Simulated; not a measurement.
# Calculations on HfSiSe

### Relaxation

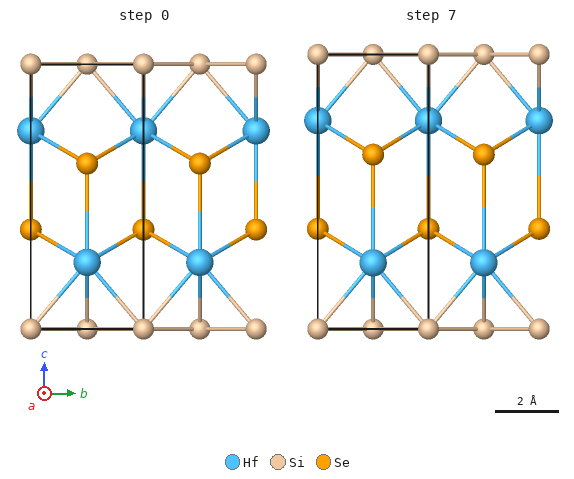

The structure of solid HfSiSe (set up in P4/nmm) before (left) and after (right) a relaxation, at one scale.

Style: ball-and-stick. Shown: the cell of the calculation, repeated 1 × 2 × 1 with one cell outlined, along the a axis.

Case: volume × 1.06, shape and atoms relaxed.

Theory: DFT PBEsol, scalar-relativistic, plane waves, PAW. Settings: plane-wave cutoff 420 eV; k-point mesh 10 × 10 × 4; occupations gaussian; smearing width 0.1 eV; no spin polarisation; cell relaxed at fixed volume; force threshold 0.01 eV/Å; at most 30 steps.

> Summarise the run.

After 5 accepted moves (7 points after the start) the energy has fallen by 4.4 meV per atom. The largest force component goes from 0.12 to 0.0076 eV/Å. Pressure: −6.24 GPa at the start and −3.45 GPa at the end. The line search rejected the trial step at point 1 of the run, counted from 0. The SCF was repeated once at an unchanged geometry on a basis and grid sized afresh for the cell, which shifted the energy by less than 0.05 meV per atom at most. The largest moves relative to the cell, 0.095 Å, are those of Se atoms. By element the largest moves are Se 0.095 Å, Hf 0.093 Å. Si stays in place. The drawn cell changes at constant volume: a = b 3.625 → 3.560 Å (−1.8 %), c 8.521 → 8.832 Å (+3.6 %). Some distances before and after: Hf–Se 3.176 → 3.480 Å, Si–Si 2.563 → 2.517 Å, Hf–Si 2.808 → 2.776 Å, Hf–Se 2.772 → 2.744 Å. Bond angles that change, for instance: Hf–Se–Hf 135.3° → 133.1°. The space group stays P4/nmm (No. 129). Cost: 2.3 min on 1 thread of Intel(R) Xeon(R) 6975P-C (Granite Rapids), on a shared host, peak memory 0.66 GiB.

### Relaxation

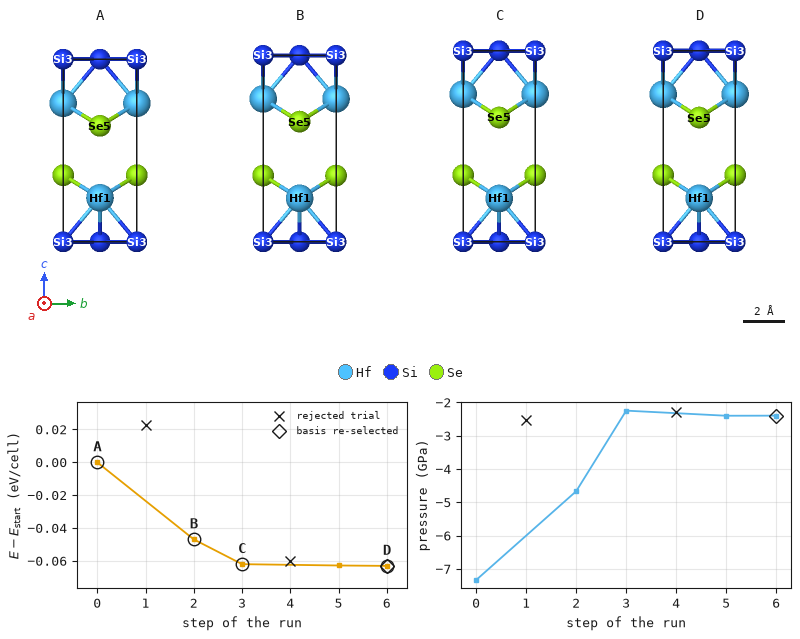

Frames of a relaxation of a crystal of HfSiSe (set up in P4/nmm), marked on the history of the run. Style: ball-and-stick. Shown: the cell of the calculation, along the a axis.

Case: volume × 1.10, shape and atoms relaxed.

The calculation used DFT PBEsol, scalar-relativistic, plane waves, PAW. Settings: plane-wave cutoff 420 eV; k-point mesh 10 × 10 × 4; occupations gaussian; smearing width 0.1 eV; no spin polarisation; cell relaxed at fixed volume; force threshold 0.01 eV/Å; at most 30 steps.

What happens along the run?

Answer. The largest moves relative to the cell, 0.14 Å, are those of Se atoms. Largest moves by element: Se 0.14 Å, Hf 0.12 Å. Si stays in place. The drawn cell changes at constant volume: a = b 3.604 → 3.524 Å (−2.2 %), c 8.942 → 9.355 Å (+4.6 %). Among the contacts that change: Si–Si 2.549 → 2.492 Å, Hf–Si 2.810 → 2.765 Å, Hf–Se 2.778 → 2.739 Å. Bond angles that change, for instance: Hf–Se–Hf 133.1° → 130.9°. The space group stays P4/nmm (No. 129). After 3 accepted moves (6 points after the start) the energy has fallen by 63.0 meV per cell of the calculation. Largest force component: 0.19 eV/Å at the start, 0.0069 eV/Å at the end. Pressure: −7.33 GPa at the start and −2.40 GPa at the end. The line search rejected the trial steps at points 1, 4 of the run, counted from 0. At 1 point the geometry stayed and the basis and grid were re-selected for the new cell (energy shift of 0.2 meV per cell of the calculation at most each time). From step 0 to 2: Se atoms move most (0.09 Å), energy −46.9 meV per cell of the calculation. From step 2 to 3: Hf and Se atoms move most (0.06 Å), energy −15.1 meV per cell of the calculation. From step 3 to 6: energy −1.0 meV per cell of the calculation.

```tsv
step	E − E(0), meV/atom	largest force component, eV/Å	pressure, GPa	note
0	0.00	0.1865	-7.33	
1	3.81	0.4223	-2.53	rejected
2	-7.81	0.0286	-4.66	
3	-10.32	0.1129	-2.24	
4	-9.97	0.1979	-2.29	rejected
5	-10.46	0.0072	-2.40	
6	-10.50	0.0069	-2.40	same geometry, new basis
```

Limits of the set-up: layers or molecules are held without a dispersion correction, so any spacing between them is unreliable.

### A change

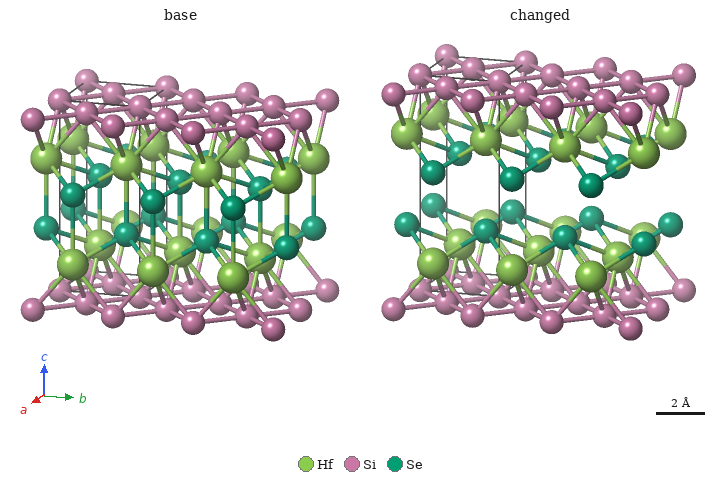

Left: solid HfSiSe (set up in P4/nmm). Right: the same structure after one change, at the same scale. Style: ball-and-stick. Shown: the cell of the calculation, repeated 2 × 3 × 1 with one cell outlined, slightly off an axis.

Theory: DFT PBEsol, scalar-relativistic, plane waves, PAW. Set-up: plane-wave cutoff 420 eV; k-point mesh 10 × 10 × 4; occupations gaussian; smearing width 0.1 eV; no spin polarisation.

Which change leads from the left to the right?

The volume is changed by +10.0 %. The cell's shape and the atoms are relaxed at that volume.

What does the change do?

Cell: a = b 3.573 → 3.524 Å (−1.4 %), c 8.274 → 9.355 Å (+13.1 %). Volume +10.0 %. The largest moves relative to the cell, 0.28 Å, are those of Se atoms. Largest moves by element: Se 0.28 Å, Hf 0.26 Å. Si stays in place. Near-neighbour distances before and after: Hf–Se 3.025 → 3.954 Å, Si–Si 2.526 → 2.492 Å, Hf–Se 2.726 → 2.739 Å. Contacts break: Hf–Se (3.03 → 3.95 Å). The space group stays P4/nmm (No. 129). Energy change: +29.9 meV per atom. Pressure: 0.0 GPa before, −2.4 GPa after.
